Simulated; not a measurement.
Read the following structure.

```
Si W
1.0
     4.12172    0.00000    0.00000
     0.00000    7.93226    0.00000
     0.00000    0.00000    6.60915
Si W
12 6
Direct
  0.50000 0.83640 0.00000
  0.74539 0.91820 0.33333
  0.25461 0.91820 0.66667
  0.00000 0.66360 0.00000
  0.75461 0.58180 0.33333
  0.24539 0.58180 0.66667
  0.00000 0.33640 0.00000
  0.24539 0.41820 0.33333
  0.75461 0.41820 0.66667
  0.50000 0.16360 0.00000
  0.25461 0.08180 0.33333
  0.74539 0.08180 0.66667
  0.75000 0.75000 0.66667
  0.25000 0.75000 0.33333
  0.50000 0.50000 0.00000
  0.25000 0.25000 0.66667
  0.75000 0.25000 0.33333
  0.00000 0.00000 0.00000
```

> Give a crystallographic description of this input.

Its composition is Si2W. The atoms follow space group C222 (No. 21); the Bravais lattice is base-centred orthorhombic. It has 18 atoms to the cell (12 Si, 6 W). Counting atoms within bonding range gives coordination numbers of Si 10 and W 10. Some metal-metal contacts may not be counted.

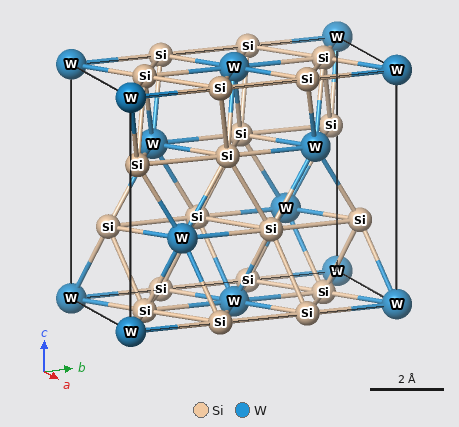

The crystal in a ball-and-stick representation, seen slightly off an axis. The outline marks the conventional unit cell.

Its origin is a structure listed in the Materials Project. The cell was then strained or its atoms displaced on purpose. The program was used for an electronic-structure calculation on it.

At this level of theory the run's own cell isn't at rest (compressed, at 34 GPa), so its distances can differ from those at equilibrium, the more so the softer the solid.

The r2SCAN single point behind this (9 atoms in its input) took 3.6 min of wall time on 2 threads of Arm Neoverse N1, with a peak memory of 1 GiB. Launch command: `dft run input.yaml --threads 2 --pin off --max-ram 5120MiB --backend cpu --events-out ev --progress --plain --runs-dir out`. The host was shared, and the program was a development build.
